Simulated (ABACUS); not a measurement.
Band-structure run, with input and output: C

The run: band-structure run of C (2 atoms in the cell). Method and program: Kohn-Sham DFT of a periodic cell, MS2, SG15 ONCV 1.2 PBE, no spin polarisation (ABACUS 3.10.1).

The structure derives from an entry of the Crystallography Open Database. It belongs to a series of runs on one base structure; here: bands on the converged density.

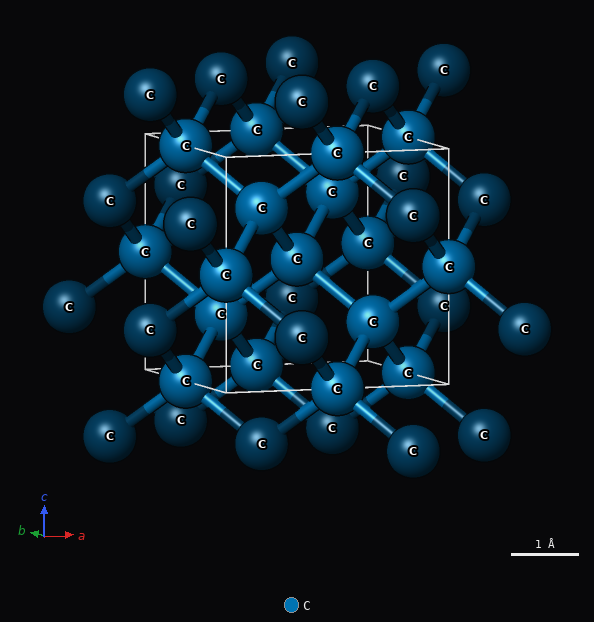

*The structure (ball-and-stick view of the cell 4 times as large as that of the calculation, set on its symmetry axes, seen slightly off an axis; neighbours outside the cell are drawn fainter).*

Near neighbours in the crystal (not all of them lie inside the picture): C has 4 C at 1.54 Å.

The input:
```
INPUT_PARAMETERS
suffix              C
calculation         nscf
basis_type          pw
pseudo_dir          ./
symmetry            -1
dft_functional      MGGA_X_MS2+GGA_C_REGTPSS
ecutwfc             95.0
pseudo_rcut         10
nspin               1
nbands              14
ks_solver           dav
smearing_method     fd
smearing_sigma      0.00367493
scf_thr             1e-08
scf_nmax            100
mixing_type         broyden
mixing_beta         0.7
mixing_tau          1
init_chg            file
pw_diag_thr         1e-07
out_band            1
kpar                4
```

File STRU:
```
ATOMIC_SPECIES
C 12.0110 C_ONCV_PBE-1.2.upf

LATTICE_CONSTANT
1.8897261246

LATTICE_VECTORS
0.0000000000 1.7833700000 1.7833700000
1.7833700000 0.0000000000 1.7833700000
1.7833700000 1.7833700000 0.0000000000

ATOMIC_POSITIONS
Direct

C
0.0
2
0.7500000000 0.7500000000 0.7500000000 1 1 1
0.5000000000 0.5000000000 0.5000000000 1 1 1
```

File KPT:
```
K_POINTS
12
Line
0.00000000 0.00000000 0.00000000 10 // G
0.50000000 0.00000000 0.50000000 10 // X
0.50000000 0.25000000 0.75000000 10 // W
0.37500000 0.37500000 0.75000000 10 // K
0.00000000 0.00000000 0.00000000 10 // G
0.50000000 0.50000000 0.50000000 10 // L
0.62500000 0.25000000 0.62500000 10 // U
0.50000000 0.25000000 0.75000000 10 // W
0.50000000 0.50000000 0.50000000 10 // L
0.37500000 0.37500000 0.75000000 1 // K
0.62500000 0.25000000 0.62500000 10 // U
0.50000000 0.00000000 0.50000000 1 // X
```

Hardware: 4 threads of Intel Xeon (Granite Rapids), 16 GiB of memory available, shared host.

Command:
```bash
OMP_NUM_THREADS=1 mpirun -np 4 abacus > log
```

Log:
```
ABACUS v3.10.1

               Atomic-orbital Based Ab-initio Computation at UStc

 ------------------------------------------------------------------------------------

 READING GENERAL INFORMATION
                           global_out_dir = OUT.C/
                           global_in_card = INPUT
                               pseudo_dir = ./
                              orbital_dir =
                                    DSIZE = 4
                                    GSIZE = 1

 READING UNITCELL INFORMATION
                                    ntype = 1
                  lattice constant (Bohr) = 1.88973
              lattice constant (Angstrom) = 1

 READING ATOM TYPE 1
                               atom label = C
                      L=0, number of zeta = 1
                      L=1, number of zeta = 1
                      L=2, number of zeta = 1
             number of atom for this type = 2

                        TOTAL ATOM NUMBER = 2
DIRECT COORDINATES
    atom                   x                   y                   z     mag                  vx                  vy                  vz
taud_C1            0.7500000000        0.7500000000        0.7500000000  0.0000        0.0000000000        0.0000000000        0.0000000000
taud_C2            0.5000000000        0.5000000000        0.5000000000  0.0000        0.0000000000        0.0000000000        0.0000000000

                          Volume (Bohr^3) = 76.551
                             Volume (A^3) = 11.3437

 Lattice vectors: (Cartesian coordinate: in unit of a_0)
                   +0            +1.78337            +1.78337
             +1.78337                  +0            +1.78337
             +1.78337            +1.78337                  +0
 Reciprocal vectors: (Cartesian coordinate: in unit of 2 pi/a_0)
            -0.280368           +0.280368           +0.280368
            +0.280368           -0.280368           +0.280368
            +0.280368           +0.280368           -0.280368
 The esolver type has been set to : ksdft_pw

                PAO radial cut off (Bohr) = 10

 Read in pseudopotential file is C_ONCV_PBE-1.2.upf
                     pseudopotential type = NC
          exchange-correlation functional = PBE
                 nonlocal core correction = 0
                        valence electrons = 4
                                     lmax = 1
                           number of zeta = 0
                     number of projectors = 4
                           L of projector = 0
                           L of projector = 0
                           L of projector = 1
                           L of projector = 1
 XC functional updated to : MGGA_X_MS2+GGA_C_REGTPSS
          exchange-correlation functional = MGGA_X_MS2+GGA_C_REGTPSS
     initial pseudo atomic orbital number = 0

 SETUP THE ELECTRONS NUMBER
             electron number of element C = 4
       total electron number of element C = 8
            AUTOSET number of electrons:  = 8
                           occupied bands = 4
                                   NBANDS = 14
                                   NLOCAL = 18

 SETUP THE PLANE WAVE BASIS
 energy cutoff for charge/potential (unit:Ry) = 380
            fft grid for charge/potential = [ 30, 30, 30 ]
                        fft grid division = [ 1, 1, 1 ]
        big fft grid for charge/potential = [ 30, 30, 30 ]
                                     nbxx = 27000
                                     nrxx = 27000

 SETUP PLANE WAVES FOR CHARGE/POTENTIAL
                    number of plane waves = 9577
                         number of sticks = 595

 PARALLEL PW FOR CHARGE/POTENTIAL
     PROC   COLUMNS(POT)             PW
        1            595           9577
 --------------- sum -------------------
        1            595           9577
                            number of |g| = 149
                                  max |g| = 34.2723
                                  min |g| = 0

----------- Double Check Mixing Parameters Begin ------------
mixing_type: broyden
mixing_beta: 0.7
mixing_gg0: 1
mixing_gg0_min: 0.1
mixing_ndim: 8
----------- Double Check Mixing Parameters End ------------

 SETUP K-POINTS
                                    nspin = 1
                                   nkstot = 102
K-POINTS DIRECT COORDINATES
 KPOINTS    DIRECT_X    DIRECT_Y    DIRECT_Z  WEIGHT
       1  0.00000000  0.00000000  0.00000000  1.0000
       2  0.05000000  0.00000000  0.05000000  1.0000
       3  0.10000000  0.00000000  0.10000000  1.0000
       4  0.15000000  0.00000000  0.15000000  1.0000
       5  0.20000000  0.00000000  0.20000000  1.0000
       6  0.25000000  0.00000000  0.25000000  1.0000
       7  0.30000000  0.00000000  0.30000000  1.0000
       8  0.35000000  0.00000000  0.35000000  1.0000
       9  0.40000000  0.00000000  0.40000000  1.0000
      10  0.45000000  0.00000000  0.45000000  1.0000
      11  0.50000000  0.00000000  0.50000000  1.0000
      12  0.50000000  0.02500000  0.52500000  1.0000
      13  0.50000000  0.05000000  0.55000000  1.0000
      14  0.50000000  0.07500000  0.57500000  1.0000
      15  0.50000000  0.10000000  0.60000000  1.0000
      16  0.50000000  0.12500000  0.62500000  1.0000
      17  0.50000000  0.15000000  0.65000000  1.0000
      18  0.50000000  0.17500000  0.67500000  1.0000
      19  0.50000000  0.20000000  0.70000000  1.0000
      20  0.50000000  0.22500000  0.72500000  1.0000
      21  0.50000000  0.25000000  0.75000000  1.0000
      22  0.48750000  0.26250000  0.75000000  1.0000
      23  0.47500000  0.27500000  0.75000000  1.0000
      24  0.46250000  0.28750000  0.75000000  1.0000
      25  0.45000000  0.30000000  0.75000000  1.0000
      26  0.43750000  0.31250000  0.75000000  1.0000
      27  0.42500000  0.32500000  0.75000000  1.0000
      28  0.41250000  0.33750000  0.75000000  1.0000
      29  0.40000000  0.35000000  0.75000000  1.0000
      30  0.38750000  0.36250000  0.75000000  1.0000
[... 72 further k points ...]

           k-point number in this process = 26
       minimum distributed K point number = 25

[... K-POINTS CARTESIAN COORDINATES: 26 rows ...]

[... K-POINTS DIRECT COORDINATES: 26 rows ...]

 SETUP PLANE WAVES FOR WAVE FUNCTIONS
     energy cutoff for wavefunc (unit:Ry) = 95
              fft grid for wave functions = [ 30, 30, 30 ]
                    number of plane waves = 1639
                         number of sticks = 187

 PARALLEL PW FOR WAVE FUNCTIONS
     PROC   COLUMNS(POT)             PW
        1            187           1639
 --------------- sum -------------------
        1            187           1639

 SETUP NONLOCAL PSEUDOPOTENTIALS IN PLANE WAVE BASIS
 C non-local projectors:
 projector 1 L=0
 projector 2 L=0
 projector 3 L=1
 projector 4 L=1
      TOTAL NUMBER OF NONLOCAL PROJECTORS = 16

 Init Non-Local PseudoPotential table :
 Init Non-Local-Pseudopotential done.

                                     npwx = 1243

 -------------------------------------------
 NONSELF-CONSISTENT
 -------------------------------------------
                                 init_chg = file
 try to read charge from file
 Read in the charge density: OUT.C//C-CHARGE-DENSITY.restart
 try to read kinetic energy density from file
 Read in the kinetic energy density: OUT.C//C-TAU-DENSITY.restart

 PW ALGORITHM --------------- ION=   1  ELEC=   1--------------------------------
 k(1/102) Iter steps (avg)=12 threshold=1e-07
 k(2/102) Iter steps (avg)=15 threshold=1e-07
 k(3/102) Iter steps (avg)=14 threshold=1e-07
 k(4/102) Iter steps (avg)=12 threshold=1e-07
 k(5/102) Iter steps (avg)=12 threshold=1e-07
 k(6/102) Iter steps (avg)=15 threshold=1e-07
 k(7/102) Iter steps (avg)=18 threshold=1e-07
 k(8/102) Iter steps (avg)=19 threshold=1e-07
 k(9/102) Iter steps (avg)=24 threshold=1e-07
 k(10/102) Iter steps (avg)=18 threshold=1e-07
 k(11/102) Iter steps (avg)=15 threshold=1e-07
 k(12/102) Iter steps (avg)=15 threshold=1e-07
 k(13/102) Iter steps (avg)=17 threshold=1e-07
 k(14/102) Iter steps (avg)=17 threshold=1e-07
 k(15/102) Iter steps (avg)=19 threshold=1e-07
 k(16/102) Iter steps (avg)=20 threshold=1e-07
 k(17/102) Iter steps (avg)=24 threshold=1e-07
 k(18/102) Iter steps (avg)=22 threshold=1e-07
 k(19/102) Iter steps (avg)=23 threshold=1e-07
 k(20/102) Iter steps (avg)=20 threshold=1e-07
 k(21/102) Iter steps (avg)=21 threshold=1e-07
 k(22/102) Iter steps (avg)=21 threshold=1e-07
 k(23/102) Iter steps (avg)=24 threshold=1e-07
 k(24/102) Iter steps (avg)=23 threshold=1e-07
 k(25/102) Iter steps (avg)=23 threshold=1e-07
 k(26/102) Iter steps (avg)=19 threshold=1e-07
[... levels at 26 k points of this process ...]

 Density error is 0.00000000000
                          Error Threshold = 1.00000000000e-07
----------------------------------------------------------
     Energy           Rydberg                 eV
----------------------------------------------------------
 E_KohnSham     -22.1272422501       -301.0565756277
 E_KS(sigma->0) -22.1272422501       -301.0565756277
 E_Harris       -22.1272422501       -301.0565756277
 E_band         3.4895073979         47.4771838240
 E_one_elec     7.9381665790         108.0042971481
 E_Hartree      1.9418008974         26.4195565860
 E_xc           -6.4325212232        -87.5189411415
 E_Ewald        -25.5746885033       -347.9614882202
 E_entropy(-TS) 0.0000000000         0.0000000000
 E_descf        0.0000000000         0.0000000000
 E_exx          0.0000000000         0.0000000000
 E_Fermi        1.3723376624         18.6716117881
----------------------------------------------------------

 charge density convergence is achieved
 final etot is -301.05657563 eV
 EFERMI = 18.671611788 eV

 STATE ENERGY(eV) AND OCCUPATIONS    NSPIN == 1
 1/26 kpoint (Cartesian) = 0.0000 0.0000 0.0000 (1243 pws)
       1       -7.28936      0.0196078
       2        15.3612      0.0196078
       3        15.3612      0.0196078
       4        15.3612      0.0196078
       5        22.6749    3.31481e-37
       6        22.6749    3.31481e-37
       7        22.6749    3.31480e-37
       8        31.0920        0.00000
       9        35.5577        0.00000
      10        43.8951        0.00000
      11        43.8951        0.00000
      12        44.5094        0.00000
      13        44.5094        0.00000
      14        44.5094        0.00000

 2/26 kpoint (Cartesian) = 0.0000 0.028037 0.0000 (1239 pws)
       1       -7.19225      0.0196078
       2        15.0239      0.0196078
       3        15.0239      0.0196078
       4        15.1235      0.0196078
       5        22.5742    2.48221e-36
       6        23.1073    5.81881e-41
       7        23.1073    5.81880e-41
       8        31.1549        0.00000
       9        35.7618        0.00000
      10        41.1435        0.00000
      11        44.0188        0.00000
      12        44.7314        0.00000
      13        44.7314        0.00000
      14        46.9515        0.00000

 3/26 kpoint (Cartesian) = 0.0000 0.056074 0.0000 (1219 pws)
       1       -6.90142      0.0196078
       2        14.2027      0.0196078
       3        14.2027      0.0196078
       4        14.4455      0.0196078
       5        22.3003    5.94149e-34
       6        24.2112    1.50074e-50
       7        24.2112    1.50074e-50
       8        31.1388        0.00000
       9        36.3367        0.00000
      10        38.6042        0.00000
      11        44.3899        0.00000
      12        45.3949        0.00000
      13        45.3949        0.00000
      14        48.6142        0.00000

 4/26 kpoint (Cartesian) = 0.0000 0.084110 0.0000 (1207 pws)
       1       -6.41838      0.0196078
       2        13.1947      0.0196078
       3        13.1947      0.0196078
       4        13.4074      0.0196078
       5        21.9207    1.17896e-30
       6        25.6805    2.59218e-63
       7        25.6805    2.59218e-63
       8        30.4716        0.00000
       9        37.1843        0.00000
      10        37.2326        0.00000
      11        45.0084        0.00000
      12        46.4888        0.00000
      13        46.4888        0.00000
      14        49.7603        0.00000

 5/26 kpoint (Cartesian) = 0.0000 0.11215 0.0000 (1199 pws)
       1       -5.74585      0.0196078
       2        12.0949      0.0196078
       3        12.1809      0.0196078
       4        12.1809      0.0196078
       5        21.5114    4.23135e-27
       6        27.3216    1.44518e-77
       7        27.3216    1.44518e-77
       8        28.9465        0.00000
       9        37.1864        0.00000
      10        38.1787        0.00000
      11        45.8742        0.00000
      12        47.9798        0.00000
      13        47.9798        0.00000
      14        51.0085        0.00000

 6/26 kpoint (Cartesian) = 0.0000 0.14018 0.0000 (1198 pws)
       1       -4.88796      0.0196078
       2        10.5785      0.0196078
       3        11.2515      0.0196078
       4        11.2515      0.0196078
       5        21.1379    7.41995e-24
       6        27.1155    8.90116e-76
       7        29.0257        0.00000
       8        29.0257        0.00000
       9        37.8270        0.00000
      10        39.1854        0.00000
      11        46.9874        0.00000
      12        49.7662        0.00000
      13        49.7662        0.00000
      14        52.5850        0.00000

[... levels at 20 further k points ...]

 --------------------------------------------
 !FINAL_ETOT_IS -301.0565756276557 eV
 --------------------------------------------

 Output bands in file: OUT.C/BANDS_1.dat
```

Standard output:
```
ABACUS v3.10.1

               Atomic-orbital Based Ab-initio Computation at UStc

 dft_functional readin is: MGGA_X_MS2+GGA_C_REGTPSS
 dft_functional in pseudopot file is: PBE
 Please make sure this is what you need
 UNIFORM GRID DIM        : 30 * 30 * 30
 UNIFORM GRID DIM(BIG)   : 30 * 30 * 30
func,idMGGA_X_MS2 223
func,idGGA_C_REGTPSS 83
 ---------------------------------------------------------
 ---------------------------------------------------------
 SPIN    KPOINTS         PROCESSORS  THREADS
 1       102             4           4
 ---------------------------------------------------------
 Use plane wave basis
 ---------------------------------------------------------
 ELEMENT NATOM       XC
 C       2
 ---------------------------------------------------------
 Initial plane wave basis and FFT box
 ---------------------------------------------------------
 -------------------------------------------
 NONSELF-CONSISTENT :
 -------------------------------------------
 START CHARGE      : file
 ITER       ETOT/eV          EDIFF/eV         DRHO         DKIN     TIME/s
 DA1     -3.01056576e+02   0.00000000e+00   0.0000e+00   0.0000e+00   7.55
```

Summary:

| quantity | value |
| --- | --- |
| outcome | converged |
| space group (tolerance 0.01 Å) | Fd-3m (227) |
| electrons treated | 8 |
| Fermi energy of the self-consistent step | 18.139 eV |
| gap on the band path | 5.32 eV |
| wall time | 7.8 s (CPU time 31 s) |
| peak memory | 0.36 GiB |
